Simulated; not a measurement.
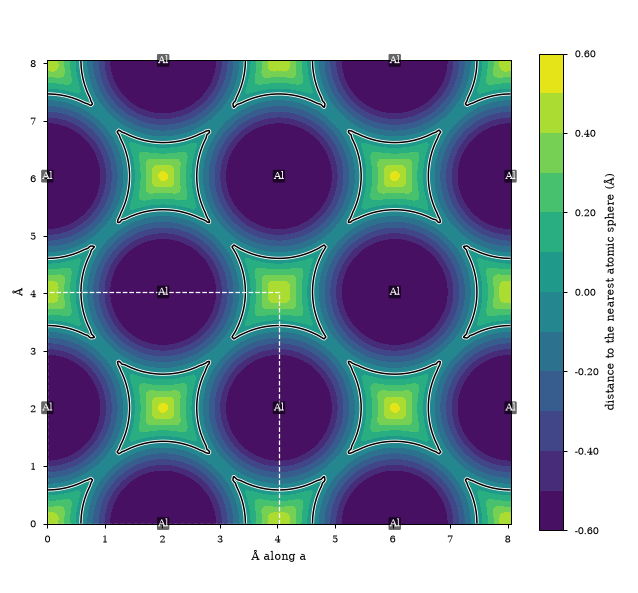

Map of the distance to the nearest atomic sphere in LiAl3 (Pm-3m, No. 221), computed on the section y = 0.500 (parallel to a and c; the dashed line is one cell). The black line marks the spheres' surfaces; positive values are empty space; unlabelled circles belong to atoms above or below the section.

Hard-sphere model; metallic radii: Li 1.52 Å, Al 1.43 Å.

Origin of the cell: the end point of a relaxation with DFT PBE, scalar-relativistic, plane waves, PAW.

```cif
data_structure
_symmetry_space_group_name_H-M 'Pm-3m'
_symmetry_Int_Tables_number 221
_cell_length_a 4.0256
_cell_length_b 4.0256
_cell_length_c 4.0256
_cell_angle_alpha 90.000
_cell_angle_beta 90.000
_cell_angle_gamma 90.000
_cell_volume 65.24
loop_
_atom_site_label
_atom_site_type_symbol
_atom_site_symmetry_multiplicity
_atom_site_Wyckoff_symbol
_atom_site_fract_x
_atom_site_fract_y
_atom_site_fract_z
_atom_site_occupancy
Li1 Li 1 a 0.00000 0.00000 0.00000 1
Al1 Al 3 c 0.50000 0.50000 0.00000 1
```

Where is the largest hole in this section, and how large is it?

Answer. At 0.500, 0.500, 0.500 (fractional), where the distance reaches 0.58 Å; it is enclosed by 6 Al in an octahedral arrangement. It is the largest hole of the crystal.

How much of the crystal lies outside the spheres?

Answer. About 22 % of the cell's volume, and 21 % of this section's area.

What can pass through?

Answer. The largest sphere that fits anywhere has a diameter of 1.17 Å; the largest that can travel through the crystal, about 0.4 Å.

The PBE cell relaxation behind this (4 atoms in its input) took 7.4 s of wall time on one thread of Intel Xeon Gold 6455B (Sapphire Rapids). Command: `dft run input.yaml --threads 1 --pin off --max-ram 2048MiB --backend cpu --events-out ev --progress --plain --runs-dir out`. The host was shared with other jobs. The program was a development build.
